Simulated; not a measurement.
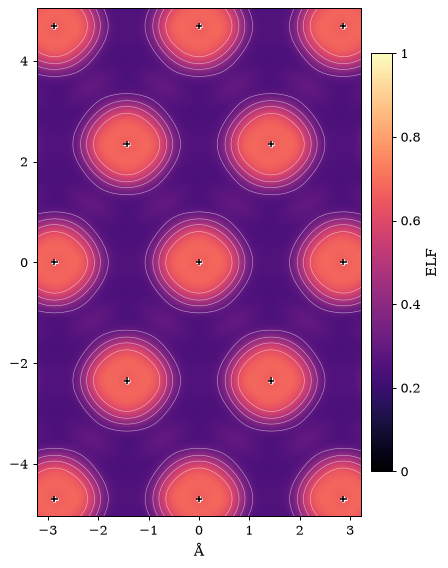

The electron localisation function on a plane through atoms (crosses mark nuclei in the plane).

All numbers below come from DFT PBEsol, scalar-relativistic, plane waves, PAW.

Candidates:
A. ZrH, a = 3.19 Å, b = 3.19 Å, c = 4.94 Å, α = 90.00°, β = 90.00°, γ = 90.00°. Space group P4₂/mmc; changed on purpose from its base cell (strain along c alone, the other axes held, atoms relaxed: -1.0 %).
B. Pt, a = 2.87 Å, b = 2.87 Å, c = 3.71 Å, α = 90.02°, β = 90.02°, γ = 90.00°. Space group I4/mmm; computed pressure about −4 GPa in this cell.
C. In₂Pt, a = 6.37 Å, b = 6.37 Å, c = 6.37 Å, α = 90.00°, β = 90.00°, γ = 90.00°. Space group Fm-3m.

### Which candidate gave the map?

Candidate B: Pt on the (011̄) plane of the conventional cell, which holds Pt. Pt–Pt (2.75 Å): the ELF is about 0.30 at the midpoint; no localised pair shows between them. Pt–Pt (2.87 Å): the ELF is about 0.25 at the midpoint: no localised pair shows between them.

Timing: 3 timed runs behind this took 9.1 to 41 s of wall time each, on 1 to 2 threads of Intel Xeon 6975P-C (Granite Rapids) or Intel Xeon Platinum 8259CL (Skylake/Cascade Lake). The hosts were shared, and the program was a development build.
